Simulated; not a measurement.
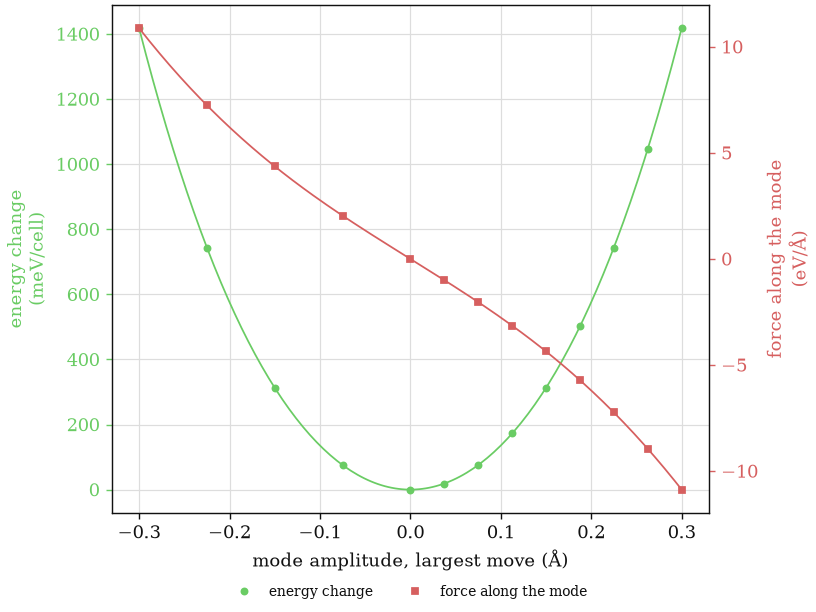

How it was computed, with an electronic-structure code: a normal mode of the cell frozen into a crystal at growing amplitude, by plane-wave density functional theory with PAW datasets, free energies less that of the undisturbed cell; scalar-relativistic. Level: r2SCAN, no spin polarisation.

```csv
setting,value
wave cutoff,500 eV
k mesh,16×16×16
occupations,Gaussian
smearing width,0.15 eV
k shift,"(0, 0, 0) (mesh steps)"
start,relaxed
```

The given structure:
```yaml
crystal:
  lattice:
    - [-2.02736, 2.02736, 2.86699]
    - [2.02736, -2.02736, 2.86699]
    - [2.02736, 2.02736, -2.86699]
  atoms:
    - { symbol: Al, position: [0.75000, 0.25000, 0.50000] }
    - { symbol: Al, position: [0.25000, 0.75000, 0.50000] }
    - { symbol: Cu, position: [0.50000, 0.50000, 0.00000] }
```

Displacement pattern for amplitude 1 (x, y, z for each atom, in the order of the cell):
| atom | x | y | z |
| --- | --- | --- | --- |
| Al1 | 1.00 | 0.00 | 0.00 |
| Al2 | 1.00 | 0.00 | 0.00 |
| Cu3 | −0.85 | 0.00 | 0.00 |

**Figure.** Energy change and force along the mode against mode amplitude for Al₂Cu, space group Fm-3m (No. 225).

The points at mode amplitude −0.225, −0.075, 0.15 and 0.3 follow from computed ones by symmetry.

The energy rises on both sides of the starting structure, which is therefore the lowest of these points. The energy change is 1417.8 meV/cell at mode amplitude −0.3000 Å and 1417.8 meV/cell at 0.3000 Å; the lowest computed point is at mode amplitude 0.0000 Å (0.0 meV/cell), in a single well. The force along the mode falls from 10.9 eV/Å at mode amplitude −0.3000 Å to −10.9 eV/Å at 0.3000 Å, and changes sign near 0.000 Å. The harmonic force constant k (E = k x²/2 near the start) is 26.5 eV/Å². The phonon wavenumber is 269 cm⁻¹.

Cost: 9 of the runs behind this (r2SCAN single point; inputs of 3 atoms) needed 30 to 55 s of wall time each (median 44 s), on 1 to 2 threads of Intel Xeon Platinum 8375C (Ice Lake) or Intel Xeon at 2.7 GHz. Launch command of the longest: `dft run input.yaml --threads 2 --pin off --max-ram 5120MiB --backend cpu --events-out ev --progress --plain --runs-dir out`. The hosts were shared, so the times are rough. The program was a development build.
